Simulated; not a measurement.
System: Al₃Cu₂, space group P-3m1 (No. 164).

Starting cell:
```xyz
5
Lattice="4.1449 0.0000 0.0000 -2.0725 3.5896 0.0000 0.0000 0.0000 5.0473" Properties=species:S:1:pos:R:3 pbc="T T T"
Al    0.0000    0.0000    0.0000
Al    0.0000    2.3931    1.7740
Al    2.0725    1.1965    3.2734
Cu    0.0000    2.3931    4.2435
Cu    2.0725    1.1965    0.8039
```

How it was computed, with an electronic-structure code: harmonic phonon frequencies at the irreducible points of a q mesh with atoms at rest in the given cell, q in fractions of the reciprocal cell vectors, no long-range term at q = 0, imaginary frequencies are negative, the first points where there are many; plane waves with PAW datasets. Level: PBE, no spin polarisation.

wave cutoff 420 eV; k mesh 12×12×8; occupations Fermi–Dirac; smearing width 0.15 eV; pressure 0 GPa; phonon method linear response; q mesh 2×2×1.

What does the calculation give for the phonon frequencies at several wave vectors (in fractions of the reciprocal vectors of the given cell)?

No frequency is imaginary, so the structure is stable to these displacements at the wave vectors computed. The highest mode among the wave vectors computed lies at 348.0 cm⁻¹, at (0 −0.5 0).

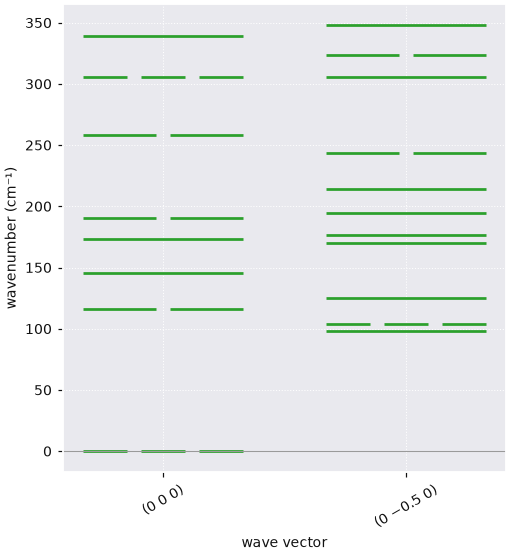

Imaginary frequencies are drawn as negative.

Note: metal sensitive to the k mesh.

The PBE phonon run behind this needed 13 min of wall time on one thread of Intel Xeon Platinum 8488C (Sapphire Rapids), with a peak memory of 1.7 GiB. Command: `dft run input.yaml --threads 1 --pin off --max-ram 2560MiB --backend cpu --events-out ev --progress --plain --runs-dir out`. The host was shared, and the program was a development build.
